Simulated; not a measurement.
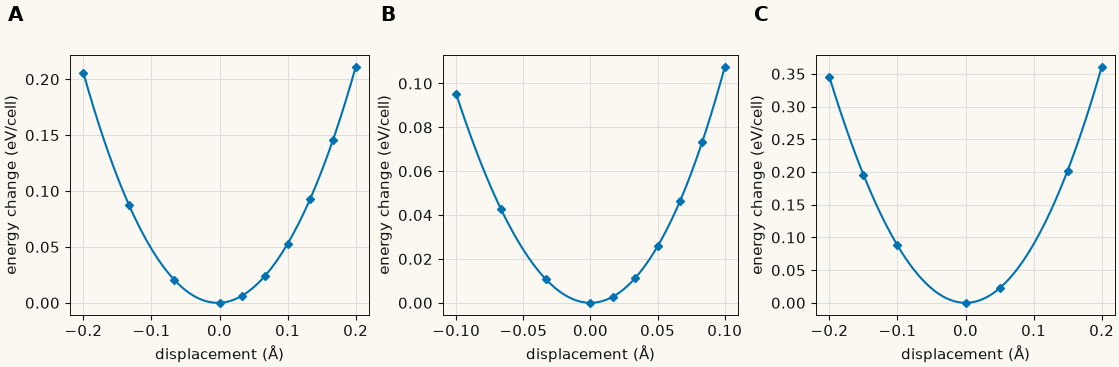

Each panel shows the energy change against displacement for one of these solids: Al₂O₃, R-3c (No. 167), 8.5 Å³/atom, direction [0.49648, -0.74024, 0.45337], moved atom 1; AlN, P6_3mc (No. 186), 10.4 Å³/atom, direction [0.57735, 0.57735, 0.57735], moved atom 3; ZnO, P6_3mc (No. 186), 11.9 Å³/atom, direction [-0.5065, -0.29243, -0.81114], moved atom 1.

How it was computed, with an electronic-structure code: one atom of a crystal moved along a line, all else fixed, by plane-wave density functional theory with PAW datasets, free energies less that of the undisturbed cell, pressure positive in compression; scalar-relativistic. Level: r2SCAN, no spin polarisation.

Question: Which panel belongs to which solid?

Answer: A is ZnO (energy change from 0.0000 eV/cell to 0.2109 eV/cell); B is Al₂O₃ (energy change from 0.0000 eV/cell to 0.1075 eV/cell); C is AlN (energy change from 0.0000 eV/cell to 0.3604 eV/cell).

For ZnO, limits of the calculation: reference crystal is not relaxed.

Time and hardware: 27 of the runs behind this (r2SCAN single point; inputs of 4 to 10 atoms) took 3.2 to 42 s of wall time each (median 14 s), on 1 to 2 threads of various AMD EPYC, Arm Neoverse and Intel Xeon processors. The hosts were shared with other jobs. The program was a development build.
